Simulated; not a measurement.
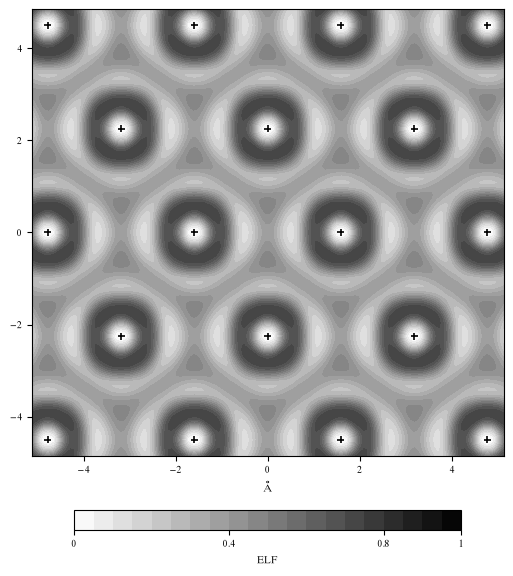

The ELF on a plane through atoms (crosses mark nuclei in the plane).

Computed with DFT PBE, scalar-relativistic, plane waves, PAW.

Candidates:
A. W, a = 3.18 Å, b = 3.18 Å, c = 3.18 Å, α = 90.00°, β = 90.00°, γ = 90.00°. Space group Im-3m; a structure from a database of computed crystals, not necessarily the ambient phase.
B. AlN (interface cell), a = 3.11 Å, b = 3.11 Å, c = 29.18 Å, α = 90.00°, β = 90.00°, γ = 120.00°. 
C. Al7FeP8 (cell charge +1, with a compensating background) (cell with a defect), a = 6.38 Å, b = 7.78 Å, c = 7.78 Å, α = 120.00°, β = 90.00°, γ = 90.00°. Spin-polarised.

**Which candidate gave the map?**

Candidate A: W on the (110) plane of the conventional cell, which holds W. W–W (2.76 Å): the ELF is about 0.40 at the midpoint.

Wall time of the runs: PBE relaxation (16 atoms), 27 s on 4 threads; PBE cell relaxation (2 runs), 12 s to 3 min each on 1 to 2 threads. They ran on Arm Neoverse V1. This isn't a like-for-like benchmark. The hosts were shared, so the times are rough. The program was a development build.
